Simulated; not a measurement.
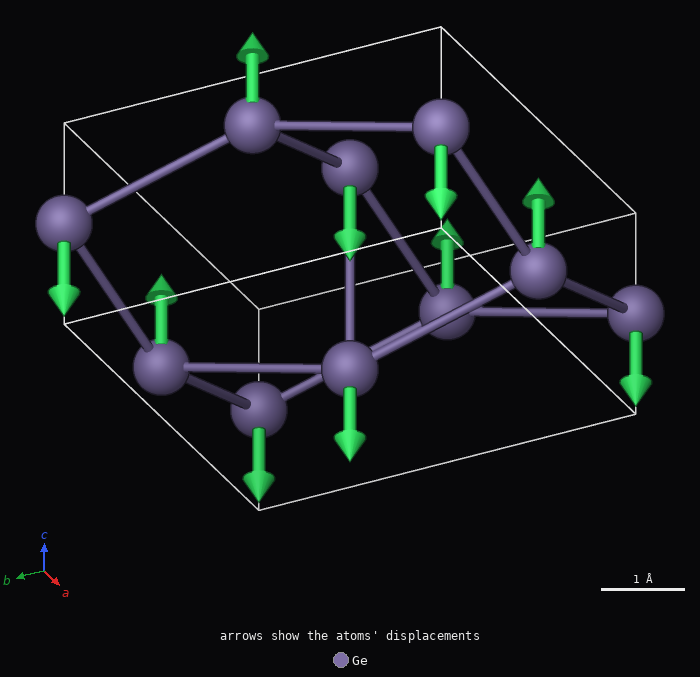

The lowest optical mode of solid Ge, space group I4₁/amd (No. 141), at the zone centre. The green arrows give the relative displacements of the atoms. The picture is a ball-and-stick view of the conventional cell (2 times the calculation's cell), seen from a free direction. Lengths and directions refer to the drawn axes.

Computed with an electronic-structure code, DFT PBEsol, scalar-relativistic, plane waves, PAW. Settings: plane-wave cutoff 420 eV; k-point mesh 16 × 16 × 16; occupations fermi dirac; smearing width 0.15 eV; no spin polarisation.

The frequencies depend somewhat on the k-mesh and the smearing.

**Is the structure stable against all modes at this point?**

Yes: this softest mode has a real frequency, and so have all others here. That speaks for this wave vector alone: the rest of the zone isn't judged here. This is the B₁g mode at 8.8 meV, the lowest optical level, Raman-active by symmetry. All motion is along c; atoms of one kind move against one another, with no net shift of their sublattice.

Run time: the PBEsol phonon run behind this needed 1.8 min of wall time on one thread of Arm Neoverse V2, with a peak memory of 1.5 GiB. Command: `dft run input.yaml --threads 1 --pin off --max-ram 4096MiB --backend cpu --events-out ev --progress --plain --runs-dir out`. The host was shared, and the program was a development build.
